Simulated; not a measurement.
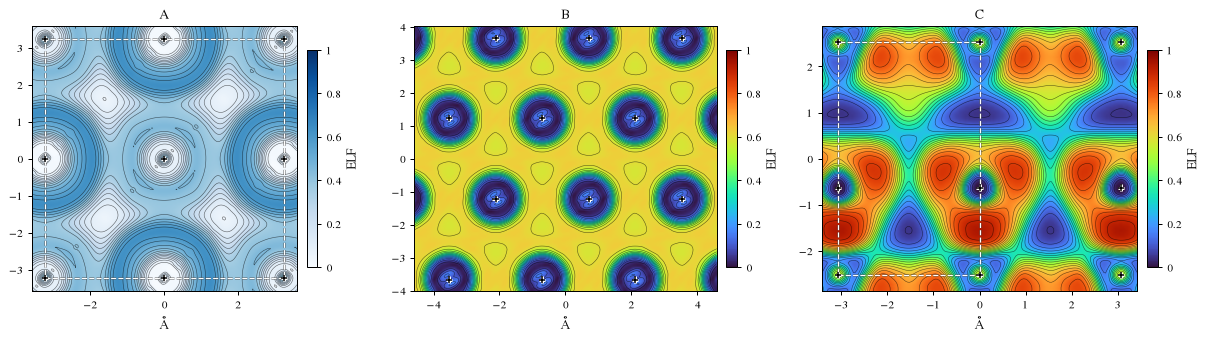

The electron localisation function of 3 systems, each on a plane through atoms (crosses mark nuclei in the plane).

Level of theory: DFT r2SCAN, scalar-relativistic, plane waves, PAW.

System 1: BiTe, the (010) plane of the conventional cell. Space group Fm-3m; computed without spin polarisation.

```yaml
crystal:
  lattice:
    - [6.46655, 0.00000, 0.00000]
    - [0.00000, 6.46655, 0.00000]
    - [0.00000, 0.00000, 6.46655]
  atoms:
    - { symbol: Bi, position: [0.00000, 0.00000, 0.00000] }
    - { symbol: Bi, position: [0.50000, 0.50000, 0.00000] }
    - { symbol: Bi, position: [0.50000, 0.00000, 0.50000] }
    - { symbol: Bi, position: [0.00000, 0.50000, 0.50000] }
    - { symbol: Te, position: [0.50000, 0.00000, 0.00000] }
    - { symbol: Te, position: [0.00000, 0.50000, 0.00000] }
    - { symbol: Te, position: [0.00000, 0.00000, 0.50000] }
    - { symbol: Te, position: [0.50000, 0.50000, 0.50000] }
```

System 2: SiC, the (010) plane of the conventional cell. Space group P6₃mc.

```yaml
crystal:
  lattice:
    - [3.07520, 0.00000, 0.00000]
    - [-1.53760, 2.66320, 0.00000]
    - [0.00000, 0.00000, 5.04817]
  atoms:
    - { symbol: Si, position: [0.33333, 0.66667, 0.00460] }
    - { symbol: Si, position: [0.66667, 0.33333, 0.50460] }
    - { symbol: C, position: [0.33333, 0.66667, 0.38040] }
    - { symbol: C, position: [0.66667, 0.33333, 0.88040] }
```

System 3: Al, the (010) plane of the calculation cell. Space group Fm-3m; a structure from a database of computed crystals, not necessarily the ambient phase; computed without spin polarisation.

```
CELL_PARAMETERS angstrom
5.98902 0.00000 5.98902
5.98902 5.98902 0.00000
0.00000 5.98902 5.98902
ATOMIC_POSITIONS crystal
Al 0.00000 0.00000 0.00000
Al 0.00000 0.33333 0.00000
Al 0.00000 0.66667 0.00000
Al 0.33333 0.00000 0.00000
Al 0.33333 0.33333 0.00000
Al 0.33333 0.66667 0.00000
Al 0.66667 0.00000 0.00000
Al 0.66667 0.33333 0.00000
Al 0.66667 0.66667 0.00000
Al 0.00000 0.00000 0.33333
Al 0.00000 0.33333 0.33333
Al 0.00000 0.66667 0.33333
Al 0.33333 0.00000 0.33333
Al 0.33333 0.33333 0.33333
Al 0.33333 0.66667 0.33333
Al 0.66667 0.00000 0.33333
Al 0.66667 0.33333 0.33333
Al 0.66667 0.66667 0.33333
Al 0.00000 0.00000 0.66667
Al 0.00000 0.33333 0.66667
Al 0.00000 0.66667 0.66667
Al 0.33333 0.00000 0.66667
Al 0.33333 0.33333 0.66667
Al 0.33333 0.66667 0.66667
Al 0.66667 0.00000 0.66667
Al 0.66667 0.33333 0.66667
Al 0.66667 0.66667 0.66667
```

Q: Match each panel to its system.

A: Panel A is system 1, BiTe: the plane holds Bi and Te. Bi–Te (3.23 Å): the ELF peaks at about 0.65 in the valence shell of Te, 1.3 Å from its nucleus, and drops to about 0.40 between the two atoms. Panel B is system 3, Al: the plane holds Al. Al–Al (2.82 Å): the ELF peaks at about 0.65 between the atoms. Panel C is system 2, SiC: the plane holds Si and C. Si–C (1.90 Å): the ELF peaks at about 0.95 between the atoms, as expected for a shared electron pair.

Time and hardware: 3 timed runs behind this (r2SCAN single point; inputs of 2 to 27 atoms) took 9.7 s to 3.1 min of wall time each, on 1 to 8 threads of AMD EPYC 7571 or Intel Xeon Platinum 8259CL (Skylake/Cascade Lake). Launch command of the longest: `dft run input.yaml --threads 1 --pin off --max-ram 2560MiB --backend cpu --events-out ev --progress --plain --runs-dir out`. The hosts were shared with other jobs. The program was a development build.
